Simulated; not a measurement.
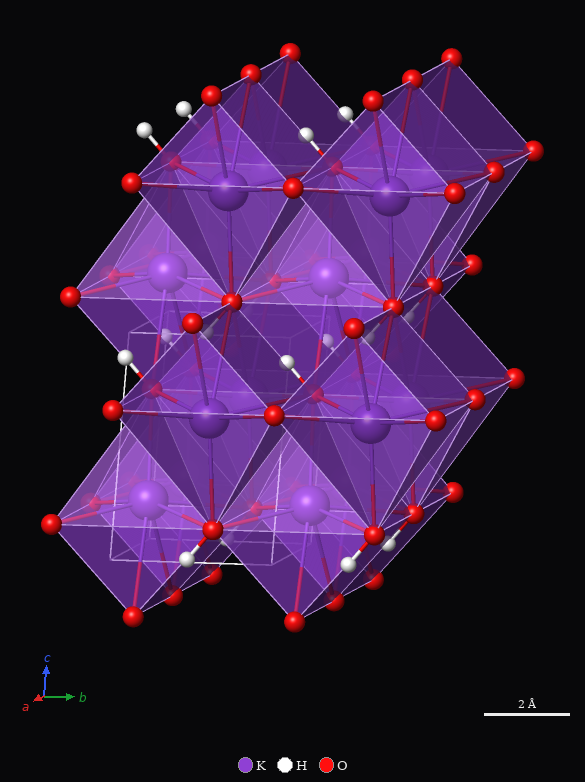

*The input geometry (polyhedral view of the cell of the calculation, repeated 2 × 2 × 2, seen slightly off an axis; polyhedra are completed across the faces of the cell).*

## Single-point calculation of KHO

KHO (6 atoms in the cell), computed with DFT, PBE, dispersion d3bj, plane waves, PAW, no spin polarisation.

The structure derives from a Materials Project entry.

Input file
```yaml
crystal:
  lattice:
    - [3.9418302705, 0.0, -0.0023994304]
    - [0.0, 3.9544888179, 0.0]
    - [-1.9001729831, 0.0, 5.2146792879]
  atoms:
    - { symbol: K, position: [0.1431830557, 0.2390274435, 0.2808064639] }
    - { symbol: K, position: [0.8568169443, 0.7390274435, 0.7191935361] }
    - { symbol: H, position: [0.4663157143, 0.0991616519, 0.9347710626] }
    - { symbol: H, position: [0.5336842857, 0.5991616519, 0.0652289374] }
    - { symbol: O, position: [0.3873191044, 0.2623889047, 0.7922035187] }
    - { symbol: O, position: [0.6126808956, 0.7623889047, 0.2077964813] }
basis:
  ecutwfc: 420
kpoints:
  mp_grid: { grid: [6, 6, 4], shift: [0.5, 0.5, 0.5] }
hamiltonian:
  xc: pbe
  dispersion: d3bj
scf:
  occupations: { method: gaussian, width: 0.02 }
  algorithm: direct_min
output:
  forces: true
  eigenvalues: true
  stress: true
```

Launch command:
```bash
dft run input.yaml --threads 2 --pin off --max-ram 5120MiB --backend cpu --events-out ev --progress --plain --runs-dir out
```

What the program printed
```
Engine: dft, aarch64-unknown-linux-gnu
Pseudopotentials: kind: paw
Pseudopotential: K, paw, valence charge 9, recommended cutoff 420 eV (normal), K.paw
Pseudopotential: H, paw, valence charge 1, recommended cutoff 420 eV (normal), H.paw
Pseudopotential: O, paw, valence charge 6, recommended cutoff 420 eV (normal), O.paw
Functional definition: PBE
  parameter kappa = 0.804
  parameter beta = 0.06672455060314922
  exchange = pbe_x(kappa = kappa, mu = beta*pi^2/3)
  correlation = pbe_c(beta = beta)
Crystal: 6 atoms, lattice volume = 81.268 Å³
Basis set: ecut = 420 eV, 1611 PW (Γ), exchange–correlation on 54×54×80 points (8 copies of the dense FFT grid, shifted against one another)
Bands: 22, of which v1, the nominal top of the filled ones, is band 16 counted from 1 (15 counted from 0)
Symmetry: 2 space group operations
Space group: P21 (ITA 4), of the structure as read, at distance tolerance 4.3e-5 Å
k-points: 36 of 144 (time reversal used)
Non-local potential: K, projectors of the file, l = 0: 3, l = 1: 2, l = 2: 2
Non-local potential: H, projectors of the file, l = 0: 2, l = 1: 1
Non-local potential: O, projectors of the file, l = 0: 2, l = 1: 2, l = 2: 1
PAW form: soft (Blöchl's): semilocal exchange-correlation on the pseudo side does not see the compensation charge
PAW one-centre angular grid: K, 110 points (default); XC on 64 Gauss nodes
PAW one-centre angular grid: H, 110 points (default); XC on 64 Gauss nodes
PAW one-centre angular grid: O, 110 points (default); XC on 64 Gauss nodes
Initial density: superposition of atomic densities (neutral atoms: chi_scale 0, normalization atom), corrected by the library's trained network
Initial wavefunctions: pseudopotential atomic-orbital guess
Functional: x = pbe(κ = 0.804, μ = 0.2195149727645171), c = pbe(β = 0.06672455060314922)
SCF iter   1: F=—  HF=-4246.015084 eV  |F-HF|=—  |Δ(HF+E_count)|=         —  Δρ=1.34e-3  dr2=8.26e-4  ethr=1.77e-3  ⟨swp⟩=14.3  Hψ=4522  notcnv=0
preconditioner: auto → Resta (q_TF=auto, 2.336 Å⁻¹)  ε∞=2.9  [insulator: Δε(μ)=4.382 eV  Ē_g=15.833 eV  σ=0.020 eV  W_gap=1.00  n_scr=20 (ndim 8)  ℏωp=21.8 eV  f_vac=0.052  D(μ)=0.00/eV (n_scr^D=0)  ε∞_Penn≈2.9]
SCF iter   2: F=—  HF=-4246.015200 eV  |F-HF|=—  |Δ(HF+E_count)|=   1.16e-4  Δρ=4.48e-4  dr2=2.09e-4  ethr=2.58e-6  ⟨swp⟩=5.6  Hψ=2916  notcnv=0  defer=26
iter 3 solved again at ethr=4.93e-8 eV; its pass at ethr=6.54e-7 eV (dr2=1.58e-5 eV) is discarded
SCF iter   3: F=—  HF=-4246.015133 eV  |F-HF|=—  |Δ(HF+E_count)|=   6.74e-5  Δρ=1.26e-4  dr2=1.67e-5  ethr=4.93e-8  ⟨swp⟩=2.0  Hψ=3237  notcnv=0  defer=1
SCF iter   4: F=—  HF=-4246.015126 eV  |F-HF|=—  |Δ(HF+E_count)|=   6.39e-6  Δρ=1.88e-5  dr2=2.48e-7  ethr=4.93e-8  ⟨swp⟩=2.0  Hψ=1375  notcnv=0
SCF iter   5: F=-4246.015126 eV  HF=-4246.015126 eV  |F-HF|=1.53e-8  |Δ(HF+E_count)|=   5.50e-8  Δρ=5.99e-6  dr2=1.77e-8  ethr=7.75e-10  ⟨swp⟩=3.5  Hψ=1657  notcnv=0
SCF 1 converged in 5 iterations: F = -4246.015126 eV  dr2 = 1.77e-8
  Residual-converged pass: ⟨swp⟩=3.0  Hψ=1909  notcnv=0  max |occ|·‖R‖ = 6.4e-6 eV (tolerance 6.7e-6 eV)  dr2=1.86e-8  dr2_onsite=1.62e-9  max |Δocc| = 0.0e0
  greatest PAW one-centre occupation: 0.988 electrons in one spin orbital (limit 2), on the K atom at site 1 (counted from 0), in its partial waves of l = 0
SCF converged after 5 iterations
Stability not checked: this state was not tested for a lower state beside it, because a direct minimisation reached the state, and no test of it is asked (direct_minimisation; see scf.lower_state_search)
Free energy (F): -4246.015126 eV
Harris-Foulkes:  -4246.015126 eV  (|F-HF|=1.53e-8)
Internal energy: -4246.015126 eV  (E = F + TS)
E sigma→0 (E₀):  -4246.015126 eV
Fermi energy:    5.576398 eV
--- Per-component energies (eV) ---
  E_band       = -230.268456
  E_kinetic    = 889.867595
  E_local      = -1804.375539  (includes V_loc(G=0)·N_el)
  E_nonlocal   = 124.792893
  E_hartree    = 617.298637
  E_xc         = -438.391155
  E_vxc        = -544.535097  (∫ρ·V_xc dr)
  E_paw        = -1881.025191  (= ΣΔE_a)
  E_vpaw       = -130.621728  (= ΣTr[D̂ρ^β])
  E_aug_tail   = 0.002408  (compensation charges beyond the density's cutoff)
  E_ewald      = -1753.334052
  E_disp       = -0.850722  (pairwise vdW)
  E_smearing   = -0.000000  (= −TS)
  E_closure    = -0.000000  (closes the sum)
  Σ components = -4246.015126   (vs F -4246.015126, Δ=0.00e0)
--- Forces (eV/Å), atoms counted from 1 ---
  atom   1  K      0.00172042    -0.00093061    -0.00324695
  atom   2  K     -0.00172042    -0.00093061     0.00324695
  atom   3  H      0.00046769     0.01062168    -0.00945166
  atom   4  H     -0.00046769     0.01062168     0.00945166
  atom   5  O      0.00418576    -0.00967011     0.01291268
  atom   6  O     -0.00418576    -0.00967011    -0.01291268
  max |Σ_I F_I| component: 4.19e-5 eV/Å
--- Stress (GPa, compression-positive) ---
        0.058265       0.000000      -0.014995
        0.000000      -0.059739       0.000000
       -0.014995       0.000000       0.044630
  P = ⅓ Tr σ = 0.0144 GPa (0.144 kbar)
--- Band table (eV; the first three rows and the last of 36) ---
  k-point 0: bands = ["-24.7881", "-24.6816", "-13.6359", "-12.8822", "-8.5817", "-8.3097", "-8.2451", "-8.1081", "-8.0787", "-8.0254", "-0.6436", "-0.4824", "2.8806", "2.9923", "3.1310", "3.3769", "7.9751", "9.7300", "11.0169", "11.0553", "11.6140", "12.3407"]
  k-point 1: bands = ["-24.7543", "-24.7148", "-13.6794", "-12.8829", "-8.3533", "-8.2941", "-8.2213", "-8.1888", "-8.1024", "-8.0650", "-0.7236", "-0.5811", "2.8317", "2.9604", "3.1022", "3.3895", "9.1579", "9.6118", "10.0769", "11.3164", "11.6160", "12.4093"]
  k-point 2: bands = ["-24.7667", "-24.7025", "-13.6684", "-12.8839", "-8.4293", "-8.2893", "-8.2399", "-8.1575", "-8.0733", "-8.0642", "-0.7038", "-0.5548", "2.8255", "2.9739", "3.1083", "3.3900", "8.7253", "9.6497", "10.4609", "11.1299", "11.8209", "12.0850"]
  k-point 35: bands = ["-24.7162", "-24.6991", "-13.3566", "-13.1343", "-8.5339", "-8.4695", "-8.3653", "-8.2644", "-8.1796", "-8.1514", "-0.6609", "-0.6476", "2.7893", "2.9628", "3.0305", "3.0655", "9.9348", "10.0558", "11.1078", "11.8079", "12.3754", "12.5977"]
```

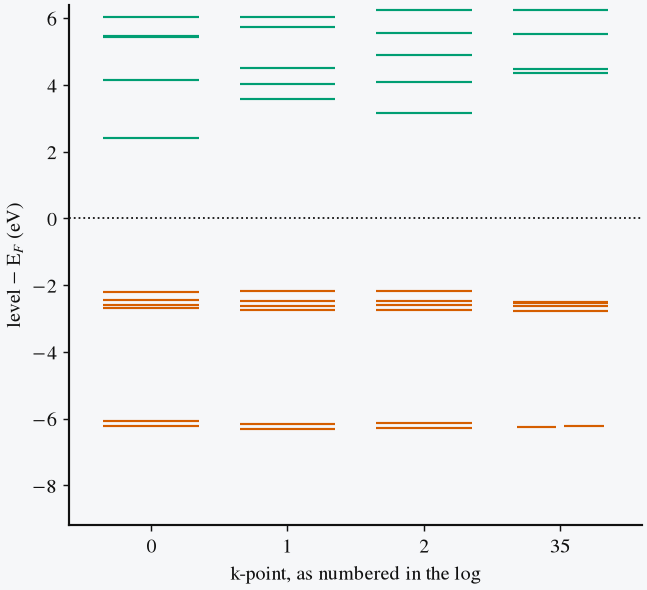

*Kohn–Sham levels near the Fermi level (dotted) at the few k-points that the log prints; levels within 0.02 eV of each other stand side by side.*

Among these points the highest filled and lowest empty levels are 4.59 eV apart; the gap on the full mesh, 4.37 eV, has an edge at a point that isn't printed.

Summary

| quantity | value |
| --- | --- |
| outcome | converged |
| space group (tolerance 0.01 Å) | P2₁ (4) |
| electrons treated | 32 |
| free energy | −4246.0151 eV |
| Fermi energy | 5.576 eV |
| gap on the k-point mesh | 4.37 eV |
| pressure | 0.01 GPa |
| largest force (length of the vector) | 0.017 eV/Å |
| hardware | 2 threads of Arm Neoverse V1, 24 GiB of memory available, shared host |
| wall time | 8.4 s (CPU time 16 s) |
| peak memory | 0.41 GiB |

Settings chosen away from the usual ones: scf.algorithm set to direct_min; kpoints.mp_grid.shift set to [0.5, 0.5, 0.5].
